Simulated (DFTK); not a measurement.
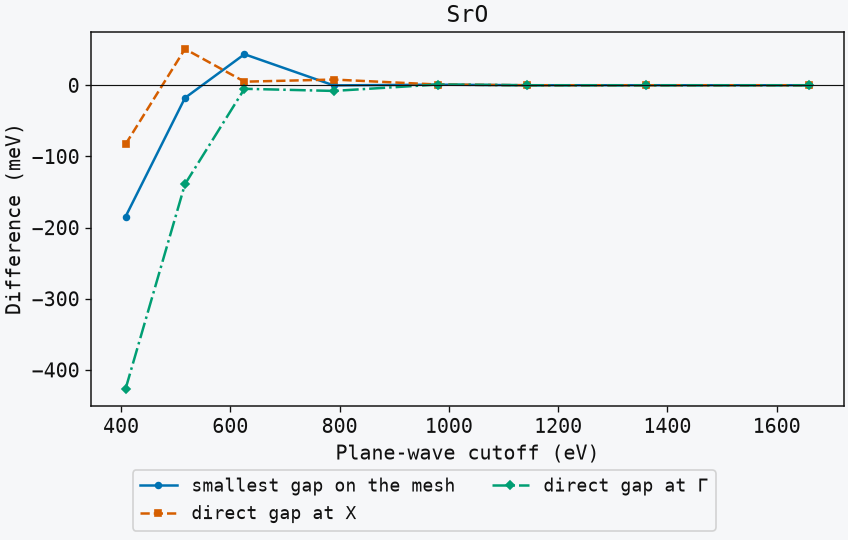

Gaps of SrO, space group P1, 2 atoms in the cell, atoms moved at random (a = 3.63 Å, b = 3.63 Å, c = 3.63 Å, α = 60.00°, β = 60.00°, γ = 60.00°) as the plane-wave cutoff is raised, all else fixed. The plot shows differences from the last run. In reduced coordinates of the cell that was run, X is (0.5, 0, 0.5). Method: PBEsol, dojo.nc.sr.pbesol.v0_4_1.standard.upf (PBEsol), no spin polarisation, no spin-orbit coupling, 4×4×4 k mesh, Fermi-Dirac smearing of 0.02 eV (DFTK).

How well are these gaps converged with the plane-wave cutoff?

Answer. The smallest gap on the mesh starts −185 meV from the last run and stays within 10 meV of it from 789.1 eV on. The direct gap at X starts −83 meV from the last run and stays within 10 meV of it from 625.9 eV on. The direct gap at Γ starts −427 meV from the last run and stays within 10 meV of it from 625.9 eV on. The approach isn't monotonic.

```csv
plane-wave cutoff,smallest gap on the mesh (eV),direct gap at X (eV),direct gap at Γ (eV)
408.2 eV,3.048,3.238,3.477
517 eV,3.215,3.372,3.765
625.9 eV,3.277,3.326,3.899
789.1 eV,3.233,3.329,3.896
979.6 eV,3.234,3.322,3.905
1143 eV,3.233,3.321,3.904
1361 eV,3.233,3.321,3.904
1660 eV,3.233,3.321,3.904
```

The k mesh is coarse (spacing up to 0.53 Å⁻¹), so the values aren't converged. LDA, GGA and most meta-GGA functionals understate gaps.

Cost: 8 timed runs behind this took 13 s to 2.8 min of wall time each (median 59 s), on one thread of Intel Xeon 6975P-C (Granite Rapids). Launch command: `julia --threads=1 run.jl`. The hosts were shared, so the times are rough.
